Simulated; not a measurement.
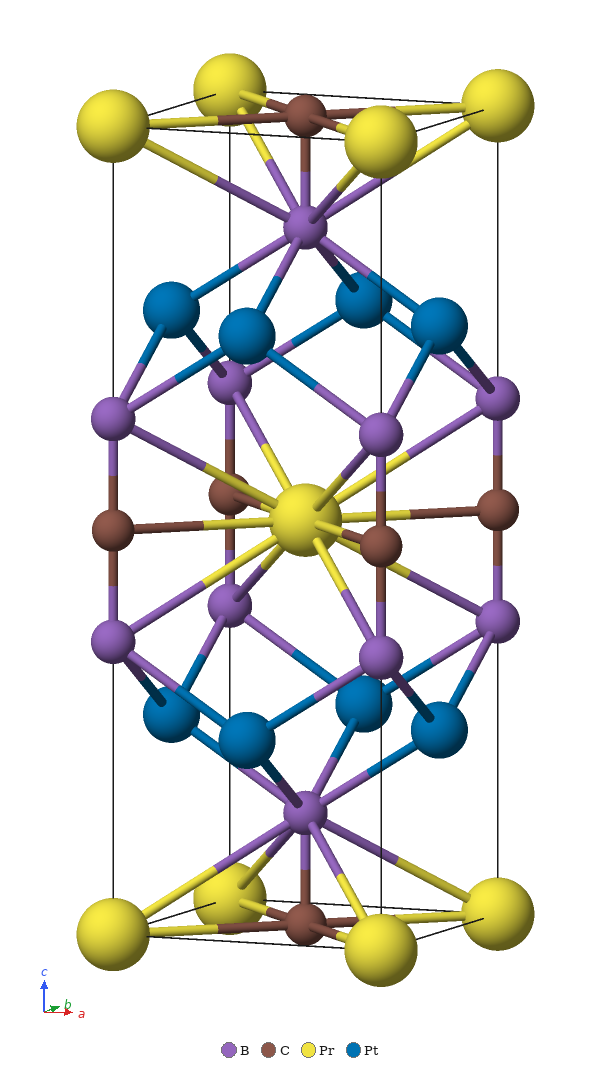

Shown here is a ball-and-stick view of the crystal, taken slightly off an axis. The outline marks the conventional unit cell.

Question: What ratio of elements does the structure have?

Answer: PrB2Pt2C. The cell holds 2 Pr, 4 B, 4 Pt, 2 C, counting shared atoms by their share.

Question: Give the space group.

Answer: I4/mmm (No. 139), with B on 4e, C on 2b, Pr on 2a and Pt on 4d.

Question: What is the topology of the bonding, in broad terms?

Answer: The bonds build a three-dimensional framework.

The model was built from a structure listed in the Materials Project. It was relaxed at fixed volume with DFT PBE+U, scalar-relativistic, plane waves, PAW.

Timing: a run of the PBE+U fixed-volume relaxation behind this (6 atoms in its input) took 68 s of wall time on 4 threads of Arm Neoverse V2, with a peak memory of 1.5 GiB. The host was shared with other jobs. The program was a development build.
